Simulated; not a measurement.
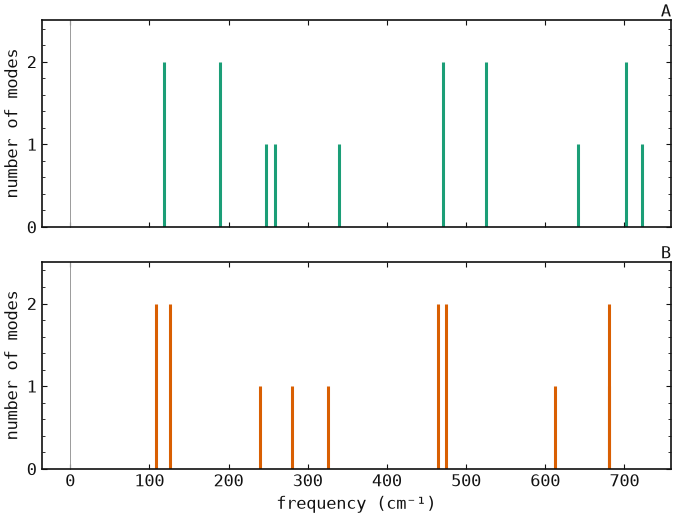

The figure compares two calculations of the zone-centre optical phonon frequencies (the three acoustic modes are left out). The first is for HfO₂, space group P4_2/nmc (No. 137).

Cell as given: a = 3.496 Å, b = 3.496 Å, c = 4.992 Å, α = 90.00°, β = 90.00°, γ = 90.00°; 6 atoms.

Method: harmonic phonon frequencies at the zone centre with atoms at rest in the given cell, without the long-range term of polar modes, the three translations left out, imaginary frequencies are negative; plane waves with PAW datasets, Γ-centred k mesh. Level: PBEsol, no spin polarisation.

wave cutoff 420 eV; k mesh 6×6×6; occupations fixed; pressure 18 GPa; phonon method linear response.

In the second, the cell is expanded by 4.3 % in volume, to 10.60 Å³/atom, with shape and atoms relaxed (pressure 7 GPa against 18).

> Which of A and B is the second calculation, and what did the change do?

B. The highest mode falls from 722.5 to 681.0 cm⁻¹ (−5.7 %) and the lowest optical mode falls from 118.1 to 107.9 cm⁻¹ (−8.6 %). The shift of the highest mode amounts to a Grüneisen parameter of 1.40.

Time and hardware: of two timed runs behind this (PBEsol phonon), the shorter took 3.1 min of wall time and the longer 3.2 min, on one thread of Intel Xeon 6975P-C (Granite Rapids). The hosts were shared with other jobs. The program was a development build.
